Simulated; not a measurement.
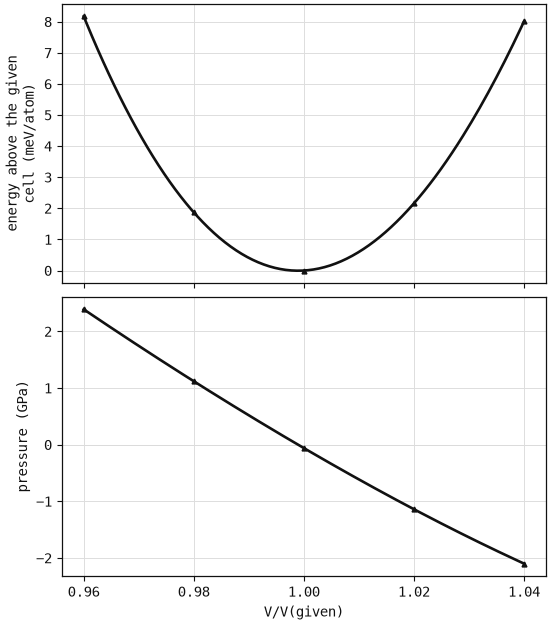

Method: plane-wave density functional theory, PAW datasets, Gaussian smearing 0.05 eV: equation of state, the given zero-pressure cell scaled in volume with shape and atoms relaxed (as far as symmetry leaves them free). Level: r2SCAN, no spin polarisation. The state reached is without moments.

- exact exchange fraction: 0
- fraction rule: fixed
- exchange screening: 0 1/Å
- wave cutoff: 500 eV
- k mesh: 6×6×6

The given structure:
```cif
data_structure
_symmetry_space_group_name_H-M 'P 1'
_symmetry_Int_Tables_number 1
_cell_length_a 4.5958
_cell_length_b 4.5958
_cell_length_c 4.8851
_cell_angle_alpha 90.000
_cell_angle_beta 90.000
_cell_angle_gamma 120.000
_cell_volume 89.36
loop_
_atom_site_label
_atom_site_type_symbol
_atom_site_fract_x
_atom_site_fract_y
_atom_site_fract_z
_atom_site_occupancy
Ba1 Ba 0.00000 0.00000 0.00000 1
Pt1 Pt 0.33333 0.66667 0.50000 1
Sb1 Sb 0.66667 0.33333 0.50000 1
```

Figure. Energy above the given cell and pressure against V/V(given) for BaSbPt, space group P-6m2 (No. 187).

V(given) is 29.79 Å³/atom.

The energy above the given cell is 8.17 meV/atom at V/V(given) 0.96 and 8.01 meV/atom at 1.04; the lowest computed point is at V/V(given) 1.00 (0.00 meV/atom). The pressure falls from 2.39 GPa at V/V(given) 0.96 to −2.10 GPa at 1.04, and changes sign near 1.00. The bulk modulus is 54.4 GPa. The bulk modulus pressure slope is 3.57. The gap on the k mesh is 0 eV.

Caveats: no spin-orbit coupling, which matters for these elements.

One of the inputs:
```
crystal:
  lattice:
    - [4.5916353486, 0.0, 0.0]
    - [-2.2958176743, 3.9764728568, 0.0]
    - [0.0, 0.0, 4.8940402752]
  atoms:
    - { symbol: Ba, position: [0.0, 0.0, 0.0] }
    - { symbol: Pt, position: [0.3333333333, 0.6666666667, 0.5] }
    - { symbol: Sb, position: [0.6666666667, 0.3333333333, 0.5] }
basis:
  ecutwfc: 500
  ecutrho_ratio: 4
kpoints:
  mp_grid: { grid: [6, 6, 6] }
hamiltonian:
  xc: r2scan
scf:
  occupations: { method: gaussian, width: 0.05 }
output:
  forces: true
  stress: true
  eigenvalues: true
relax:
  f_tol: 0.01
  max_steps: 40
  cell: { stress_tol: 0.1, fix: [volume] }
```

Run as:
```bash
dft run input.yaml --threads 4 --pin off --max-ram 8192MiB --backend cpu --events-out ev --progress --plain --runs-dir out
```

Time and hardware: 5 of the runs behind this (r2SCAN fixed-volume relaxation; inputs of 3 atoms) took 15 to 16 s of wall time each (median 15 s), on 4 threads of Arm Neoverse V1. The hosts were shared, and the program was a development build.
